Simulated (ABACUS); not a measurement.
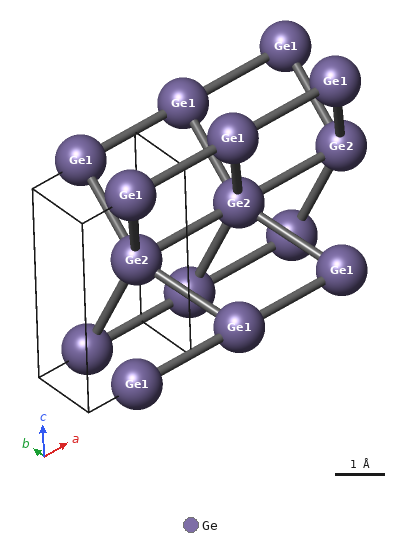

*The structure (ball-and-stick view of the cell of the calculation, set on other vectors, repeated 3 × 1 × 1, seen slightly off an axis; atoms are numbered from 1 in the order of the input).*

## Single-point calculation of Ge (part 1 of 2)

- system: Ge (P-1, 2 atoms in the cell)
- method: Kohn-Sham DFT of a periodic cell, PBE, PseudoDojo NC SR 0.4.1 PBE standard, no spin polarisation (ABACUS 3.10.1)

The structure derives from a Materials Project entry. It belongs to a series of runs on one base structure; here: atoms moved at random by about 0.05 A.

Log:
```
ABACUS v3.10.1

               Atomic-orbital Based Ab-initio Computation at UStc

 ------------------------------------------------------------------------------------

 READING GENERAL INFORMATION
                           global_out_dir = OUT.Ge/
                           global_in_card = INPUT
                               pseudo_dir = ./
                              orbital_dir =
                                    DSIZE = 4
                                    GSIZE = 1

 READING UNITCELL INFORMATION
                                    ntype = 1
                  lattice constant (Bohr) = 1.88973
              lattice constant (Angstrom) = 1

 READING ATOM TYPE 1
                               atom label = Ge
                      L=0, number of zeta = 1
                      L=1, number of zeta = 1
                      L=2, number of zeta = 1
             number of atom for this type = 2

                        TOTAL ATOM NUMBER = 2
DIRECT COORDINATES
    atom                   x                   y                   z     mag                  vx                  vy                  vz
taud_Ge1            0.4789340000        0.4743510000        0.9932810000  0.0000        0.0000000000        0.0000000000        0.0000000000
taud_Ge2            0.2450430000        0.7425210000        0.5069130000  0.0000        0.0000000000        0.0000000000        0.0000000000

                          Volume (Bohr^3) = 250.014
                             Volume (A^3) = 37.0481

 Lattice vectors: (Cartesian coordinate: in unit of a_0)
             -2.57449            +2.57449            +1.39741
             +2.57449            -2.57449            +1.39741
             +2.57449            +2.57449            -1.39741
 Reciprocal vectors: (Cartesian coordinate: in unit of 2 pi/a_0)
                   +0           +0.194213           +0.357804
            +0.194213                  +0           +0.357804
            +0.194213           +0.194213                  +0
 The esolver type has been set to : ksdft_pw

                PAO radial cut off (Bohr) = 10

 Read in pseudopotential file is Ge.upf
                     pseudopotential type = NC
          exchange-correlation functional = PBE
                 nonlocal core correction = 1
                        valence electrons = 14
                                     lmax = 2
                           number of zeta = 3
                     number of projectors = 6
                           L of projector = 0
                           L of projector = 0
                           L of projector = 1
                           L of projector = 1
                           L of projector = 2
                           L of projector = 2
     initial pseudo atomic orbital number = 18

 SETUP THE ELECTRONS NUMBER
            electron number of element Ge = 14
      total electron number of element Ge = 28
            AUTOSET number of electrons:  = 28
                           occupied bands = 14
                                   NBANDS = 18
                                   NLOCAL = 18

%%%%%%%%%%%%%%%%%%%%%%%%%%%%%%%%%%%%%%%%%%%%%%%%%%%%%%%%%%%%%%%%%%%%%%%%%%%%%%%%%%%%%%%%%%%%%%%%%%%%%%%%%%
 Warning: the number of valence electrons in pseudopotential > 4 for Ge: [Ar] 3d10 4s2 4p2
 Pseudopotentials with additional electrons can yield (more) accurate outcomes, but may be less efficient.
 If you're confident that your chosen pseudopotential is appropriate, you can safely ignore this warning.
%%%%%%%%%%%%%%%%%%%%%%%%%%%%%%%%%%%%%%%%%%%%%%%%%%%%%%%%%%%%%%%%%%%%%%%%%%%%%%%%%%%%%%%%%%%%%%%%%%%%%%%%%%

 SETUP THE PLANE WAVE BASIS
 energy cutoff for charge/potential (unit:Ry) = 316
            fft grid for charge/potential = [ 45, 45, 45 ]
                        fft grid division = [ 1, 1, 1 ]
        big fft grid for charge/potential = [ 45, 45, 45 ]
                                     nbxx = 91125
                                     nrxx = 91125

 SETUP PLANE WAVES FOR CHARGE/POTENTIAL
                    number of plane waves = 23671
                         number of sticks = 905

 PARALLEL PW FOR CHARGE/POTENTIAL
     PROC   COLUMNS(POT)             PW
        1            905          23671
 --------------- sum -------------------
        1            905          23671
                            number of |g| = 1389
                                  max |g| = 28.5226
                                  min |g| = 0

----------- Double Check Mixing Parameters Begin ------------
mixing_type: broyden
mixing_beta: 0.7
mixing_gg0: 1
mixing_gg0_min: 0.1
mixing_ndim: 8
----------- Double Check Mixing Parameters End ------------

 LATTICE VECTORS: (CARTESIAN COORDINATE: IN UNIT OF A0)
             -2.57449            +2.57449            +1.39741
             +2.57449            -2.57449            +1.39741
             +2.57449            +2.57449            -1.39741
                       right hand lattice = 1
                                   NORM_A = 3.89984
                                   NORM_B = 3.89984
                                   NORM_C = 3.89984
                           ALPHA (DEGREE) = 97.377
                           BETA  (DEGREE) = 97.377
                           GAMMA (DEGREE) = 138.005

 The lattice vectors have been changed (STRU_SIMPLE.cif)

(for optimal symmetric configuration:)
                             BRAVAIS TYPE = 6
                     BRAVAIS LATTICE NAME = 06. Tetrogonal I (body-centered)
                                    ibrav = 6
                                    IBRAV = 6
                                  BRAVAIS = BODY CENTERED TETROGONAL CELL
                       LATTICE CONSTANT A = 5.14898
                                C/A RATIO = 0.542792
Original cell was already a primitive cell.
                        ROTATION MATRICES = 16
              PURE POINT GROUP OPERATIONS = 1
                   SPACE GROUP OPERATIONS = 2
                              POINT GROUP = C_1
                                       C2 = 0
                                       C3 = 0
                                       C4 = 0
                                       C6 = 0
                                       S1 = 0
                                       S3 = 0
                                       S4 = 0
                                       S6 = 0
               POINT GROUP IN SPACE GROUP = S_2

 SETUP K-POINTS
                                    nspin = 1
                   Input type of k points = Monkhorst-Pack(Gamma)
                                   nkstot = 1331
                       right hand lattice = 1
(for reciprocal lattice: )
                             BRAVAIS TYPE = 6
                     BRAVAIS LATTICE NAME = 06. Tetrogonal I (body-centered)
                                    ibrav = 6
                       right hand lattice = 1
(for k-lattice: )
                             BRAVAIS TYPE = 6
                     BRAVAIS LATTICE NAME = 06. Tetrogonal I (body-centered)
                                    ibrav = 6
                       right hand lattice = 1
                        ROTATION MATRICES = 16
                               nkstot_ibz = 666
K-POINTS REDUCTION ACCORDING TO SYMMETRY
     IBZ    DIRECT_X    DIRECT_Y    DIRECT_Z  WEIGHT  ibz2bz
       1  0.00000000  0.00000000  0.00000000  0.0008       0
       2  0.09090909  0.00000000  0.00000000  0.0015       1
       3  0.18181818  0.00000000  0.00000000  0.0015       2
       4  0.27272727  0.00000000  0.00000000  0.0015       3
       5  0.36363636  0.00000000  0.00000000  0.0015       4
       6  0.45454545  0.00000000  0.00000000  0.0015       5
       7  0.00000000  0.09090909  0.00000000  0.0015      11
       8  0.09090909  0.09090909  0.00000000  0.0015      12
       9  0.18181818  0.09090909  0.00000000  0.0015      13
      10  0.27272727  0.09090909  0.00000000  0.0015      14
      11  0.36363636  0.09090909  0.00000000  0.0015      15
      12  0.45454545  0.09090909  0.00000000  0.0015      16
      13  0.45454545 -0.09090909  0.00000000  0.0015      17
      14  0.36363636 -0.09090909  0.00000000  0.0015      18
      15  0.27272727 -0.09090909  0.00000000  0.0015      19
      16  0.18181818 -0.09090909  0.00000000  0.0015      20
      17 -0.09090909  0.09090909  0.00000000  0.0015      21
      18  0.00000000  0.18181818  0.00000000  0.0015      22
      19  0.09090909  0.18181818  0.00000000  0.0015      23
      20  0.18181818  0.18181818  0.00000000  0.0015      24
      21  0.27272727  0.18181818  0.00000000  0.0015      25
      22  0.36363636  0.18181818  0.00000000  0.0015      26
      23  0.45454545  0.18181818  0.00000000  0.0015      27
      24  0.45454545 -0.18181818  0.00000000  0.0015      28
      25  0.36363636 -0.18181818  0.00000000  0.0015      29
      26  0.27272727 -0.18181818  0.00000000  0.0015      30
      27 -0.18181818  0.18181818  0.00000000  0.0015      31
      28 -0.09090909  0.18181818  0.00000000  0.0015      32
      29  0.00000000  0.27272727  0.00000000  0.0015      33
      30  0.09090909  0.27272727  0.00000000  0.0015      34
[... 636 further k points ...]

                               nkstot now = 666
[... K-POINTS DIRECT COORDINATES: 666 rows ...]

           k-point number in this process = 167
       minimum distributed K point number = 166
[... stars of the k points ...]

[... K-POINTS CARTESIAN COORDINATES: 167 rows ...]

[... K-POINTS DIRECT COORDINATES: 167 rows ...]

 SETUP PLANE WAVES FOR WAVE FUNCTIONS
     energy cutoff for wavefunc (unit:Ry) = 79
              fft grid for wave functions = [ 45, 45, 45 ]
                    number of plane waves = 4305
                         number of sticks = 291

 PARALLEL PW FOR WAVE FUNCTIONS
     PROC   COLUMNS(POT)             PW
        1            291           4305
 --------------- sum -------------------
        1            291           4305

 SETUP NONLOCAL PSEUDOPOTENTIALS IN PLANE WAVE BASIS
 Ge non-local projectors:
 projector 1 L=0
 projector 2 L=0
 projector 3 L=1
 projector 4 L=1
 projector 5 L=2
 projector 6 L=2
      TOTAL NUMBER OF NONLOCAL PROJECTORS = 36

 Init Non-Local PseudoPotential table :
 Init Non-Local-Pseudopotential done.

                                     npwx = 2990

 Make real space PAO into reciprocal space.
       max mesh points in Pseudopotential = 1001
     dq(describe PAO in reciprocal space) = 0.01
                                    max q = 1071

 number of pseudo atomic orbitals for Ge is 3
WARNING: norm of atomic wavefunction # 3 of atomic type Ge is 0.999795, renormalized

 -------------------------------------------
 SELF-CONSISTENT
 -------------------------------------------
                                 init_chg = atomic

 PW ALGORITHM --------------- ION=   1  ELEC=   1--------------------------------
 Notice: Threshold on eigenvalues was too large.
 hsover_error=0.28 > DRHO=0.00816533
 Origin diag ethr = 0.01
 New diag ethr = 2.91619e-05

 Density error is 0.00788013501334
                          Error Threshold = 2.91619017052e-05
----------------------------------------------------------
     Energy           Rydberg                 eV
----------------------------------------------------------
 E_KohnSham     -357.2500906805      -4860.6368442715
 E_Harris       -358.1684354315      -4873.1315656134
 E_Fermi        0.9151892346         12.4517883391
----------------------------------------------------------

 PW ALGORITHM --------------- ION=   1  ELEC=   2--------------------------------

 Density error is 0.000590971064804
                          Error Threshold = 2.81433393334e-05
```

Launch command: `OMP_NUM_THREADS=1 mpirun -np 4 abacus > log`.
